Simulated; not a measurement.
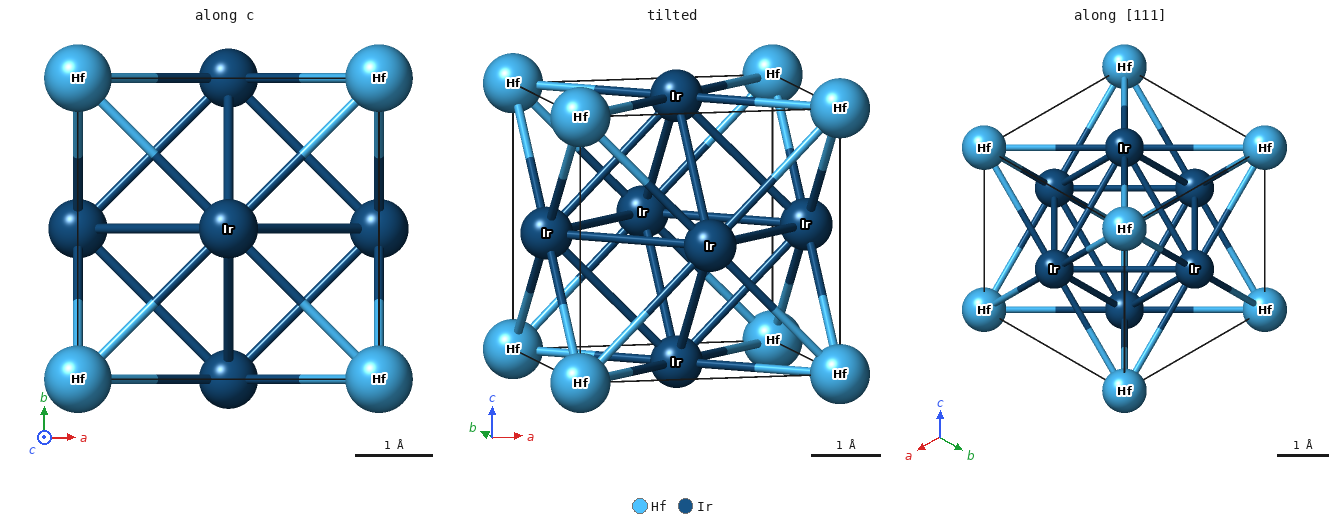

Crystal structure, ball-and-stick style, seen along the c axis, slightly off an axis and along [111]. The edges of the conventional unit cell are marked.

**Read off the composition.**

HfIr3. The cell holds 1 Hf, 3 Ir, counting shared atoms by their share.

**Give the crystal system and centring.**

Primitive cubic.

**Determine the space group.**

Pm-3m (No. 221), with Hf on 1a and Ir on 3c.

**Which known structure type is this?**

Cu₃Au (L1₂) type.

**How do the bonded atoms link up through the crystal?**

The bonds build a three-dimensional framework.

Its origin is a structure as deposited in the Crystallography Open Database. Earlier steps of the study may have refined or changed the cell and positions. A calculation with the program used it as input.

At this level of theory the cell isn't at rest (compressed, at 10 GPa), so its distances can differ from those at equilibrium, the more so the softer the solid.

Run time: a run of the PBE single point behind this (4 atoms in its input) took 2.4 s (wall time) on one thread of Intel Xeon Platinum 8488C (Sapphire Rapids). The host was shared with other jobs. The program was a development build.
